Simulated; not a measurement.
# SiS2: band-structure calculation

System: SiS2 (slab, 12 atoms in the cell).
Method: DFT PBE+D3(BJ), scalar-relativistic, plane waves, PAW, no spin polarisation.

The structure derives from a Materials Project entry. It belongs to a series of runs on one base structure; here: field of -0.20 V/A along the normal, atoms held. Figures and captions count atoms from 1; the log counts them from 0 in places.

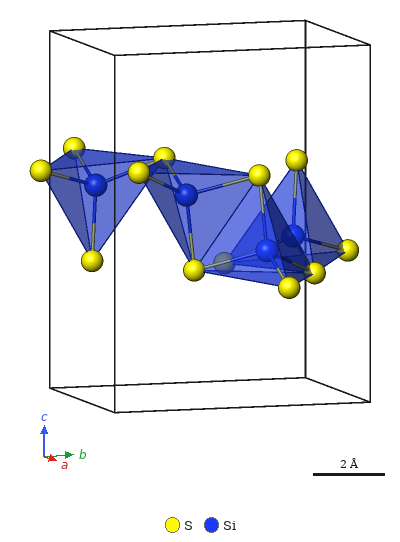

Fig. 1: The structure (polyhedral view of the cell of the calculation, with the vacuum cut short, seen slightly off an axis; polyhedra are completed across the faces of the cell).

**Results in brief**

| quantity | value |
| --- | --- |
| outcome | converged |
| electrons treated | 64 |
| free energy | −9769.9163 eV |
| Fermi energy | −4.851 eV |
| gap on the k-point mesh | 3.30 eV |
| gap on the band path | 3.24 eV |
| largest force (length of the vector) | 0.088 eV/Å |
| hardware | 2 threads of an x86-64 CPU, shared host |
| wall time | 46 s (CPU time 91 s) |
| peak memory | 2.2 GiB |

**Input**
```yaml
crystal:
  lattice:
    - [5.8730392215, 0.0, 0.0]
    - [0.0, 7.6168830846, 0.0]
    - [0.0, 0.0, 32.1450064734]
  atoms:
    - { symbol: S, position: [0.1811109495, 0.6369852827, 0.4504204986] }
    - { symbol: S, position: [0.6811109495, 0.8630147173, 0.4504204986] }
    - { symbol: S, position: [0.2048310031, 0.1136095493, 0.4578221474] }
    - { symbol: S, position: [0.7048310031, 0.3863904507, 0.4578221474] }
    - { symbol: Si, position: [0.3432147751, 0.8640717184, 0.4759509333] }
    - { symbol: Si, position: [0.8432147751, 0.6359282816, 0.4759509333] }
    - { symbol: Si, position: [0.6734358818, 0.3640717184, 0.5240490667] }
    - { symbol: Si, position: [0.1734358818, 0.1359282816, 0.5240490667] }
    - { symbol: S, position: [0.8118196538, 0.6136095493, 0.5421778526] }
    - { symbol: S, position: [0.3118196538, 0.8863904507, 0.5421778526] }
    - { symbol: S, position: [0.8355397074, 0.1369852827, 0.5495795014] }
    - { symbol: S, position: [0.3355397074, 0.3630147173, 0.5495795014] }
  periodic: [true, true, false]
basis:
  ecutwfc: 420
kpoints:
  mp_grid: { grid: [4, 4, 1] }
  band_path:
    path:
      - [0, 0, 0]
      - [0.5, 0, 0]
      - [0.5, 0.5, 0]
      - [0, 0.5, 0]
      - [0, 0, 0]
      - [0.5, 0.5, 0]
    npoints: 8
hamiltonian:
  xc: pbe
  dispersion: d3bj
scf:
  occupations: { method: gaussian, width: 0.02 }
output:
  forces: true
  stress: true
  eigenvalues: true
  write_density: true
  write_potential: true
  elf: true
  volumetric_format: npy
efield:
  axis: 3
  amplitude: -0.2
```

Command:
```bash
dft run input.yaml --threads 2 --pin off --max-ram 6144MiB --backend cpu --events-out ev --progress --plain --runs-dir out
```

**The program's output**
```
Engine: dft, x86_64-unknown-linux-gnu
Pseudopotentials: kind: paw
Pseudopotential: S, paw, valence charge 6, recommended cutoff 420 eV (normal), S.paw
Pseudopotential: Si, paw, valence charge 4, recommended cutoff 420 eV (normal), Si.paw
Functional definition: PBE
  parameter kappa = 0.804
  parameter beta = 0.06672455060314922
  exchange = pbe_x(kappa = kappa, mu = beta*pi^2/3)
  correlation = pbe_c(beta = beta)
Crystal: 12 atoms, lattice volume = 1437.983 Å³
Basis set: ecut = 420 eV, 28109 PW (Γ), exchange–correlation on 80×108×432 points (8 copies of the dense FFT grid, shifted against one another)
Bands: 44, of which v1, the nominal top of the filled ones, is band 32 counted from 1 (31 counted from 0)
Symmetry: 2 space group operations
k-points: 9 of 16 (time reversal used)
Non-local potential: S, projectors of the file, l = 0: 2, l = 1: 2, l = 2: 2
Non-local potential: Si, projectors of the file, l = 0: 2, l = 1: 2, l = 2: 2
PAW form: soft (Blöchl's): semilocal exchange-correlation on the pseudo side does not see the compensation charge
PAW one-centre angular grid: S, 110 points (default); XC on 64 Gauss nodes
PAW one-centre angular grid: Si, 110 points (default); XC on 64 Gauss nodes
Initial density: superposition of atomic densities (neutral atoms: chi_scale 0, normalization atom, screened)
Initial wavefunctions: pseudopotential atomic-orbital guess
Functional: x = pbe(κ = 0.804, μ = 0.2195149727645171), c = pbe(β = 0.06672455060314922)
SCF iter   1: F=—  HF=-9771.681027 eV  |F-HF|=—  |Δ(HF+E_count)|=         —  Δρ=1.94e-2  dr2=5.94e0  ethr=3.10e-3  p=-0.249 e·Å  V_vac-E_F(+/−)=4.64/7.14 eV  ⟨swp⟩=13.7  Hψ=2974  notcnv=0
efield: sawtooth ramp at fractional position 0.7811 (placed from the atoms, in the widest stretch of the axis that holds none; the zero of the levels goes with the place), width 0.4378; the density the first Hamiltonian is built on has a dipole p = -0.249 e·Å; `efield.dipole_correction` is off, so that where the cell repeats along the axis the dipole's images put a field D = -3.13e-2 V/Å through it; the planar-averaged density in the ramp window peaks in size at 6.9e-8 e/Å³
preconditioner: auto → Resta (q_TF=auto, 1.624 Å⁻¹)  ε∞=1.6  [insulator: Δε(μ)=3.749 eV  Ē_g=10.363 eV  σ=0.020 eV  W_gap=1.00  n_scr=108 (ndim 8)  ℏωp=7.8 eV  f_vac=0.768  D(μ)=0.00/eV (n_scr^D=0)  ε∞_Penn≈1.6  vacuum switching on, ρ_ref=7.8e-3 e/Å³]
SCF iter   2: F=—  HF=-9769.994859 eV  |F-HF|=—  |Δ(HF+E_count)|=    1.69e0  Δρ=8.10e-3  dr2=6.22e-1  ethr=3.10e-3  p=-0.214 e·Å  V_vac-E_F(+/−)=3.80/6.44 eV  ⟨swp⟩=3.2  Hψ=842  notcnv=0  defer=60
SCF iter   3: F=—  HF=-9769.923265 eV  |F-HF|=—  |Δ(HF+E_count)|=   7.16e-2  Δρ=2.52e-3  dr2=9.77e-2  ethr=9.73e-4  p=-0.261 e·Å  V_vac-E_F(+/−)=3.63/6.07 eV  ⟨swp⟩=3.9  Hψ=717  notcnv=0  defer=60
SCF iter   4: F=—  HF=-9769.931629 eV  |F-HF|=—  |Δ(HF+E_count)|=   8.36e-3  Δρ=1.11e-3  dr2=9.97e-2  ethr=1.53e-4  p=-0.162 e·Å  V_vac-E_F(+/−)=3.40/6.25 eV  ⟨swp⟩=4.9  Hψ=883  notcnv=0  defer=60
SCF iter   5: F=—  HF=-9769.915473 eV  |F-HF|=—  |Δ(HF+E_count)|=   1.62e-2  Δρ=2.76e-4  dr2=3.86e-3  ethr=1.53e-4  p=-0.241 e·Å  V_vac-E_F(+/−)=3.55/6.08 eV  ⟨swp⟩=3.2  Hψ=603  notcnv=0  defer=60
SCF iter   6: F=—  HF=-9769.915750 eV  |F-HF|=—  |Δ(HF+E_count)|=   2.77e-4  Δρ=1.35e-4  dr2=2.15e-4  ethr=6.02e-6  p=-0.228 e·Å  V_vac-E_F(+/−)=3.51/6.09 eV  ⟨swp⟩=2.6  Hψ=665  notcnv=0  defer=64
SCF iter   7: F=—  HF=-9769.915849 eV  |F-HF|=—  |Δ(HF+E_count)|=   9.81e-5  Δρ=5.35e-5  dr2=2.54e-5  ethr=3.35e-7  p=-0.228 e·Å  V_vac-E_F(+/−)=3.51/6.09 eV  ⟨swp⟩=3.6  Hψ=854  notcnv=0  defer=64
SCF iter   8: F=—  HF=-9769.916254 eV  |F-HF|=—  |Δ(HF+E_count)|=   4.06e-4  Δρ=9.79e-6  dr2=3.92e-6  ethr=3.97e-8  p=-0.227 e·Å  V_vac-E_F(+/−)=3.50/6.09 eV  ⟨swp⟩=2.1  Hψ=635  notcnv=0  defer=64
SCF iter   9: F=—  HF=-9769.916254 eV  |F-HF|=—  |Δ(HF+E_count)|=   1.38e-7  Δρ=2.90e-6  dr2=1.64e-7  ethr=6.12e-9  p=-0.228 e·Å  V_vac-E_F(+/−)=3.50/6.09 eV  ⟨swp⟩=3.6  Hψ=815  notcnv=0  defer=64
SCF iter  10: F=-9769.916254 eV  HF=-9769.916254 eV  |F-HF|=2.75e-8  |Δ(HF+E_count)|=   7.88e-8  Δρ=1.10e-6  dr2=4.93e-8  ethr=1.56e-10  p=-0.228 e·Å  V_vac-E_F(+/−)=3.50/6.09 eV  ⟨swp⟩=29.3  Hψ=4977  notcnv=0
SCF 1 converged in 10 iterations: F = -9769.916254 eV  dr2 = 4.93e-8
  greatest PAW one-centre occupation: 0.868 electrons in one spin orbital (limit 2), on the S atom at site 3 (counted from 0), in its partial waves of l = 0
```

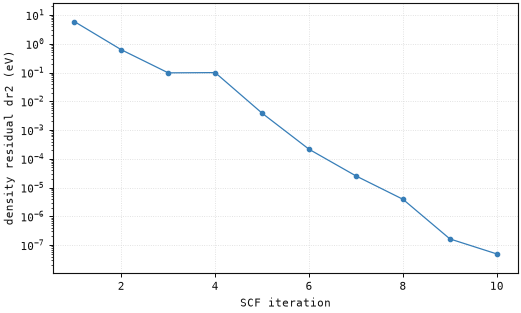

Fig. 2: Convergence of the self-consistent field: density residual dr2 against the SCF iteration. The residual falls almost steadily, with no more than small rises.

```
NSCF: frozen V_eff on 41 k-points
efield: sawtooth ramp at fractional position 0.7811 (kept from the solve that this one continues, or follows in the run), width 0.4378; the density the first Hamiltonian is built on has a dipole p = -0.228 e·Å; `efield.dipole_correction` is off, so that where the cell repeats along the axis the dipole's images put a field D = -2.86e-2 V/Å through it; the planar-averaged density in the ramp window peaks in size at 7.0e-8 e/Å³
SCF converged after 10 iterations
Free energy (F): -9769.916254 eV
Harris-Foulkes:  -9769.916254 eV  (|F-HF|=2.75e-8)
Internal energy: -9769.916254 eV  (E = F + TS)
E sigma→0 (E₀):  -9769.916254 eV
Fermi energy:    -4.850810 eV
Dipole field:    D = -0.028623 V/Å  (p = -0.227458 e·Å, saw-weighted)
Work function:   not extracted (applied field tilts the vacuum); planar V_es + V_field profile in the machine report
Levels:          The Fermi level and band energies are counted from a zero that moves with the ramp; work functions are not
--- Per-component energies (eV) ---
  E_band       = -745.912333
  E_kinetic    = 1025.154305
  E_local      = -54172.518544  (includes V_loc(G=0)·N_el)
  E_nonlocal   = 327.861323
  E_hartree    = 26505.924618
  E_xc         = -999.327047
  E_vxc        = -888.385116  (∫ρ·V_xc dr)
  E_paw        = -6853.611421  (= ΣΔE_a)
  E_vpaw       = -49.833718  (= ΣTr[D̂ρ^β])
  E_aug_tail   = 0.000035  (compensation charges beyond the density's cutoff)
  E_efield     = -0.045492  (sawtooth field / dipole correction)
  E_vefield    = -0.045492  (∫n·V_field dr)
  E_ewald      = 24398.982704
  E_disp       = -2.336734  (pairwise vdW)
  E_smearing   = -0.000000  (= −TS)
  E_closure    = 0.000000  (closes the sum)
  Σ components = -9769.916254   (vs F -9769.916254, Δ=0.00e0)
--- Forces (eV/Å), atoms counted from 1 ---
  atom   1  S     -0.00773073     0.00989526     0.02716744
  atom   2  S     -0.00773073    -0.00989526     0.02716744
  atom   3  S     -0.00834603     0.01444610     0.05104988
  atom   4  S     -0.00834603    -0.01444610     0.05104988
  atom   5  Si     0.01522101    -0.02971554    -0.08062615
  atom   6  Si     0.01522101     0.02971554    -0.08062615
  atom   7  Si     0.01344525     0.03034464    -0.08133581
  atom   8  Si     0.01344525    -0.03034464    -0.08133581
  atom   9  S     -0.00702298    -0.01316135     0.05298355
  atom  10  S     -0.00702298     0.01316135     0.05298355
  atom  11  S     -0.00558067    -0.01196144     0.03074547
  atom  12  S     -0.00558067     0.01196144     0.03074547
  max |Σ_I F_I| component: 3.12e-5 eV/Å
--- 2D stress c σ (N/m, compression-positive) ---
        0.006273       0.000000       0.000000
        0.000000       0.000663       0.000000
        0.000000       0.000000       0.000000
  P = ½ c Tr σ = 0.0035 N/m
--- Band table (eV; the first three rows and the last of 9) ---
  k-point 0: bands = ["-20.6832", "-19.7707", "-19.5570", "-18.4548", "-18.3198", "-18.2412", "-18.1614", "-17.9433", "-14.3739", "-13.0430", "-12.0665", "-11.8495", "-10.8159", "-10.6709", "-10.6172", "-10.4006", "-10.1709", "-9.9534", "-8.9000", "-8.6352", "-8.5752", "-8.5471", "-8.2459", "-8.0956", "-8.0212", "-7.3448", "-7.2553", "-7.2094", "-6.8281", "-6.7445", "-6.7290", "-6.5552", "-3.0279", "-2.7757", "-2.4085", "-2.2820", "-2.0564", "-1.4680", "-1.3273", "-1.1989", "-0.9927", "-0.9084", "-0.7976", "-0.4195"]
  k-point 1: bands = ["-20.6064", "-20.0638", "-19.2570", "-18.5906", "-18.3128", "-18.2314", "-18.1230", "-17.9628", "-14.2205", "-13.3416", "-11.8364", "-11.7833", "-10.9624", "-10.7984", "-10.5084", "-10.2138", "-9.9959", "-9.9416", "-9.2710", "-8.8497", "-8.4869", "-8.2932", "-8.1365", "-8.0765", "-8.0165", "-7.5028", "-7.4186", "-7.2640", "-6.8871", "-6.8330", "-6.7507", "-6.6959", "-2.9076", "-2.4280", "-2.2366", "-2.1039", "-2.0632", "-1.3759", "-1.3229", "-1.1860", "-0.8705", "-0.7958", "-0.7512", "-0.5552"]
  k-point 2: bands = ["-20.4042", "-20.3698", "-18.9140", "-18.8743", "-18.2863", "-18.2511", "-18.0546", "-18.0097", "-13.8555", "-13.7997", "-11.6989", "-11.6851", "-10.9760", "-10.9638", "-10.2604", "-10.2469", "-9.8712", "-9.8319", "-9.3197", "-9.2899", "-8.3118", "-8.2920", "-8.0592", "-8.0303", "-7.9312", "-7.9187", "-7.2521", "-7.1935", "-7.0934", "-7.0440", "-6.7984", "-6.7637", "-2.5638", "-2.5327", "-2.1152", "-2.1089", "-1.5180", "-1.4887", "-1.2290", "-1.2020", "-0.8215", "-0.7865", "-0.6036", "-0.4449"]
  k-point 8: bands = ["-20.1854", "-20.1854", "-19.0500", "-19.0500", "-18.3939", "-18.3939", "-18.1826", "-18.1826", "-13.1695", "-13.1695", "-12.1584", "-12.1584", "-10.7920", "-10.7920", "-10.1494", "-10.1494", "-10.0505", "-10.0505", "-8.8171", "-8.8171", "-8.7000", "-8.7000", "-8.3930", "-8.3930", "-7.7132", "-7.7132", "-7.3283", "-7.3283", "-6.8543", "-6.8543", "-6.5220", "-6.5220", "-2.4818", "-2.4818", "-2.3448", "-2.3448", "-2.2613", "-2.2613", "-0.9829", "-0.9829", "-0.9033", "-0.9033", "-0.5630", "-0.5630"]
```

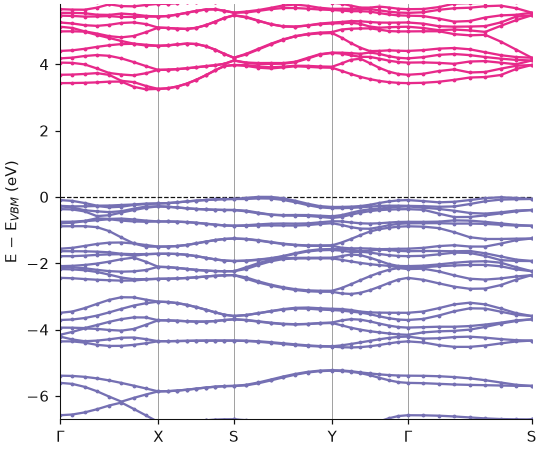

Fig. 3: Band structure along Γ–X–S–Y–Γ–S, with energies from the valence-band top. There is a gap of 3.24 eV on this path, indirect, from between S and Y to between Γ and X.

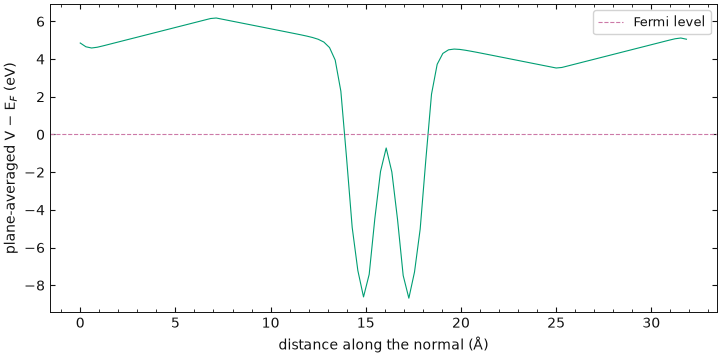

Fig. 4: Plane average of the electrostatic potential energy of an electron across the cell, from the Fermi level.

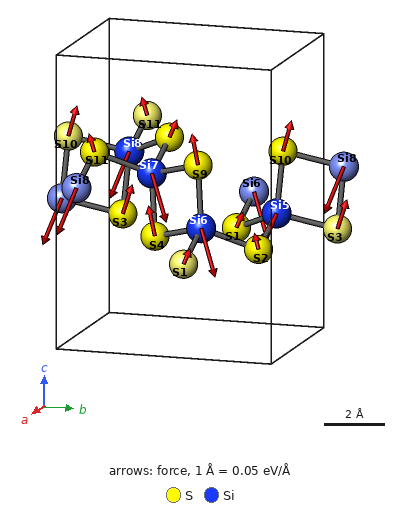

Fig. 5: Forces on the atoms as red arrows (ball-and-stick view of the cell of the calculation, with the vacuum cut short, seen slightly off an axis; neighbours outside the cell are drawn fainter; atoms are numbered from 1 in the order of the input). The largest act on all 4 Si atoms (0.09 eV/Å); S3, S4, S9, S10 (0.06 eV/Å); S1, S2, S11, S12 (0.03 eV/Å). The geometry is not a stationary point of this energy.

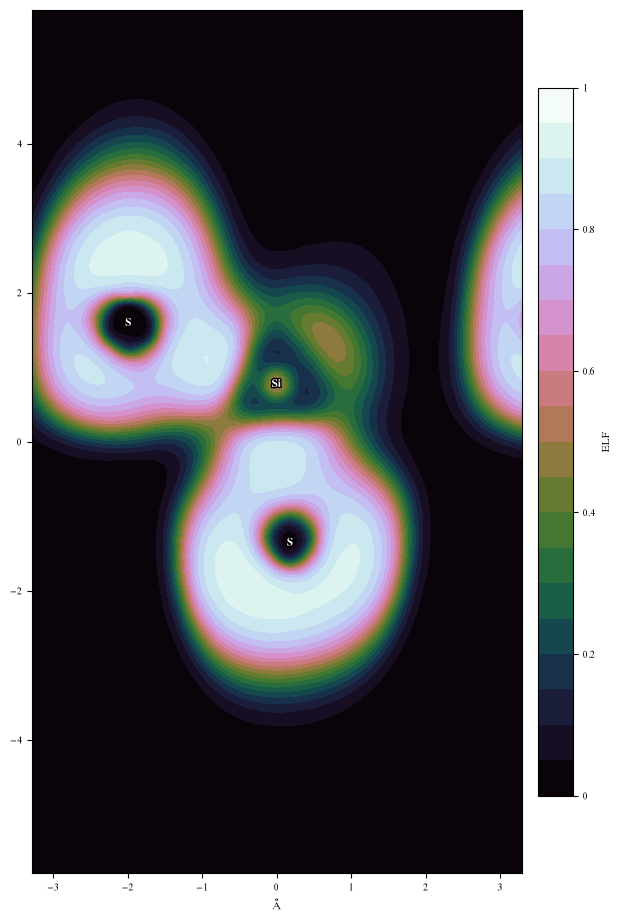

Fig. 6: Electron localisation function on the (010) plane of the calculation cell, a cut from vacuum to vacuum. The plane passes through S and Si nuclei. The fields are those of the smooth PAW valence density.

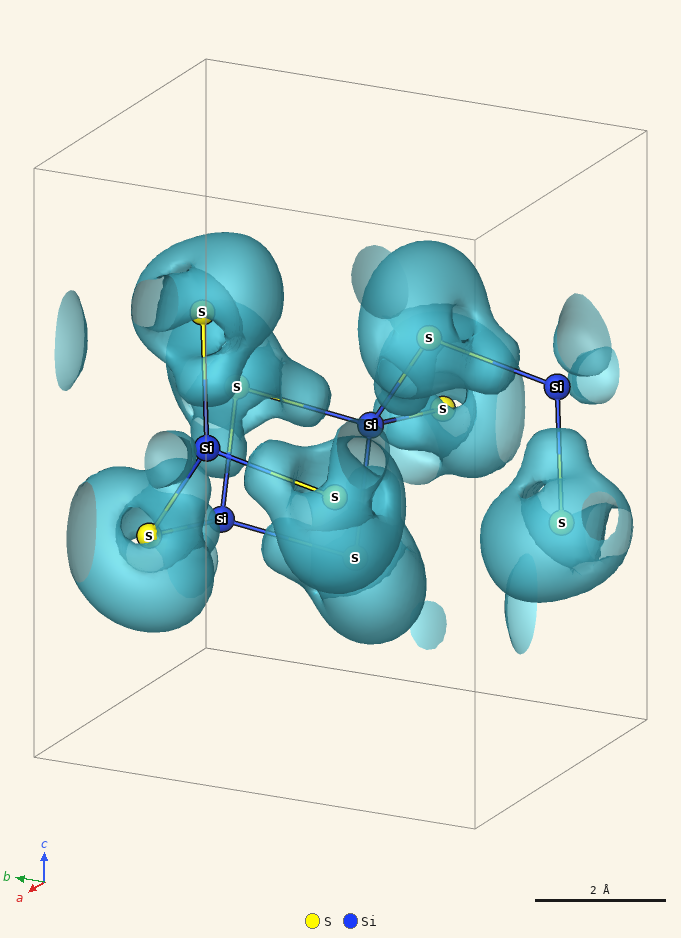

Fig. 7: Isosurface of the ELF at 0.8 (cyan), seen at an oblique angle. Core shells and regions of very low density are left out. Sticks mark near contacts. Counts are for one cell; the picture repeats the cell along the surface.  Values along the shortest contacts: Si–S (2.14 Å): the ELF peaks at about 0.90 between the atoms, which marks localised, shared-pair bonding.
